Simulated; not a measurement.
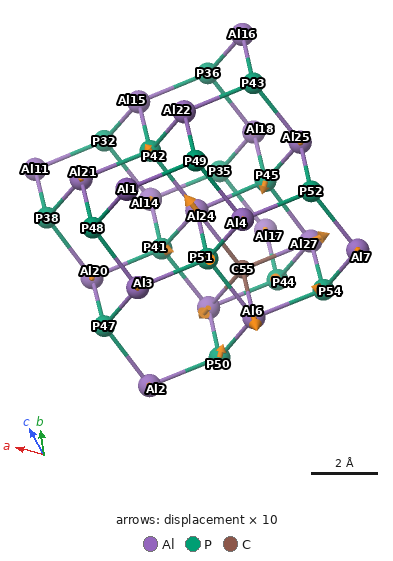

A relaxation of a defect cell of composition Al₂₇P₂₇C (cell charge +2) (coarse preliminary run). The starting structure is drawn; orange arrows show the displacements, 10 times their true length.

The picture is a ball-and-stick view of the atoms within 5.8 Å of the atom that moves most (axes of the cell of the calculation), seen from a free direction.

Case: C interstitial, charge +2, atoms relaxed at the host's cell.

Computed with DFT PBE, scalar-relativistic, plane waves, PAW. (plane-wave cutoff 420 eV; k-point mesh 1 × 1 × 1; occupations gaussian; smearing width 0.01 eV; no spin polarisation; atoms relaxed in a fixed cell; force threshold 0.025 eV/Å; at most 45 steps)

Atoms of which element are displaced furthest, and by how much?

Aluminium: up to 0.067 Å, against 0.043 Å for phosphorus.

What did the optimiser do to the structure, and how much energy did it gain?

After 3 geometry steps the energy has fallen by 0.107 eV per cell of the calculation. The largest force component goes from 0.29 to 0.0076 eV/Å. The largest moves, 0.067 Å, are those of Al atoms. By element the largest moves are Al 0.067 Å, P 0.043 Å. C stays in place. The cell stays as it was. Among the contacts that change: Al–C 2.359 → 2.426 Å, Al–P 2.402 → 2.364 Å, Al–P 2.409 → 2.441 Å, Al–P 2.375 → 2.365 Å. Among the angles between lasting bonds that change: Al–P–Al 107.7° → 112.4°, P–Al–P 110.3° → 108.0°, P–Al–P 108.6° → 111.0°. Cost: 19 s on 4 threads of Arm Neoverse V2, with other jobs on the host, peak memory 1.1 GiB.

Limits of the set-up: the cell is charged, on a uniform background, and energies carry no finite-size correction.
